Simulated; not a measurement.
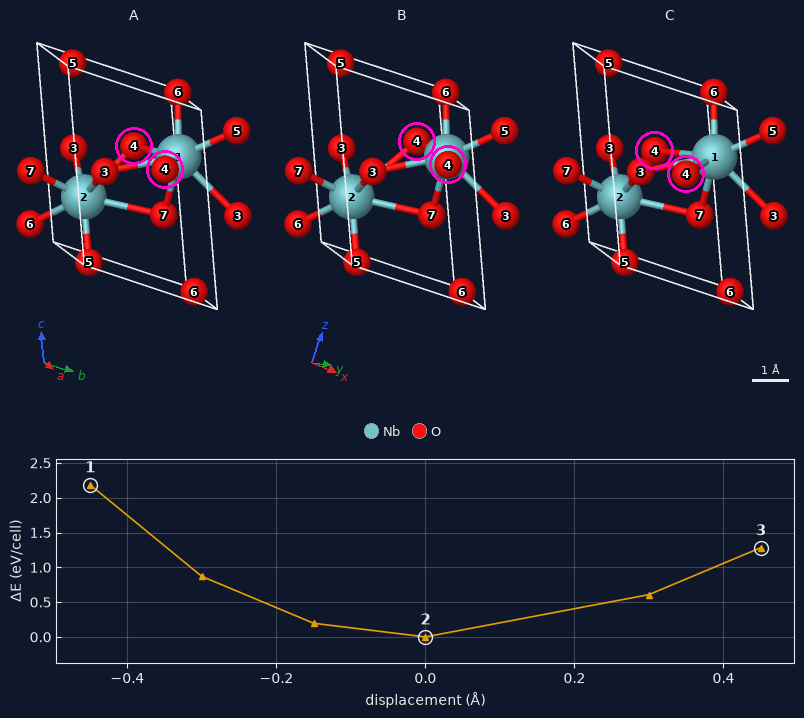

Solid Nb₂O₅ (C2): O4 (one in each cell of 7 atoms) is moved along Cartesian [1 1 1], all else fixed. The frames are shuffled; the numbered points of the plot belong to them. Style: ball-and-stick. Shown: the cell of the calculation, slightly off an axis. The ringed atoms are those of the scanned coordinate.

The calculation used DFT r2SCAN, scalar-relativistic, plane waves, PAW. Settings: plane-wave cutoff 500 eV; k-point mesh 8 × 8 × 6; occupations gaussian; smearing width 0.05 eV; no spin polarisation. Energies (free energies at the smearing named) are counted from the relaxed crystal.

### Match the frames to the points.

Point 1 is frame C (the displacement −0.45 Å, 2.19 eV/cell); 2 is frame A (the displacement 0.00 Å, 0.00 eV/cell); 3 is frame B (the displacement 0.45 Å, 1.28 eV/cell). Of the computed points the lowest is at the displacement 0.00 Å, 0.00 eV/cell. A fit over the points gives a curvature at zero of about 16 eV/Å². The well is lopsided: at ±0.45 Å the energy is 1.7 times higher on the negative side. At the highest point the shortest interatomic distance is 1.67 Å, against 1.87 Å in the reference. The distortion takes the space group from C2 to P1.

Time and hardware: 6 of the runs behind this (r2SCAN single point; inputs of 7 atoms) took 29 to 96 s of wall time each (median 87 s), on 2 threads of Arm Neoverse V2 or Intel Xeon at 2.5 GHz (Skylake/Cascade Lake). The hosts were shared, so the times are rough. The program was a development build.
